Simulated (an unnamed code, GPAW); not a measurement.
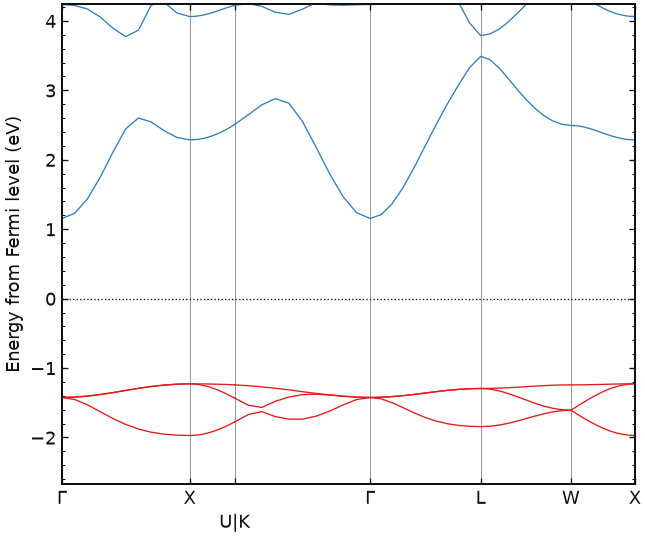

Band structure. Energies are counted from the Fermi level.

Which of these calculations gave it?
A. antifluorite-type K₂S, space group Fm-3m (No. 225), 3 atoms in the primitive cell, relaxed with r2SCAN (cubic a = 7.406 Å); PBE
B. wurtzite AgI, space group P6_3mc (No. 186), 4 atoms in the cell (a = 4.590 Å, c = 7.520 Å (hexagonal axes)); PBEsol
C. SnO₂, space group Pa-3, 12 atoms in the cell (cubic a = 5.175 Å); PBEsol

Answer. A. A semiconductor. The gap along this path is 2.38 eV and indirect, from the valence-band top at X to the conduction-band bottom at Γ; the smallest direct gap is 2.58 eV, at Γ. At W the top valence band lies only 0.01 eV lower. Two bands meet at the valence-band top at X: it is doubly degenerate (spin aside). The top valence band spans 0.2 eV and the lowest conduction band 2.3 eV; the flat valence band points to heavy, poorly mobile holes. A face-centred cubic lattice: the path Γ–X–U|K–Γ–L–W–X runs through the special points of its Brillouin zone.

Level of theory: PBE, unnamed-code PAW set, no spin polarisation, no spin-orbit coupling, 6×6×6 k mesh, 420 eV cutoff; code unnamed.

LDA, GGA and most meta-GGA functionals understate gaps. The cell was built by a generator and needn't be a form met in nature.

Wall-clock times: PBE band structure in the unnamed code (3 atoms), 1.6 s on 2 threads (processor not recorded); PBEsol band structure in the unnamed code (12 atoms), 14 s on 4 threads of AMD EPYC 7R43 (Zen 3). Some hosts were shared, so the times are rough. The unnamed code was a development build.
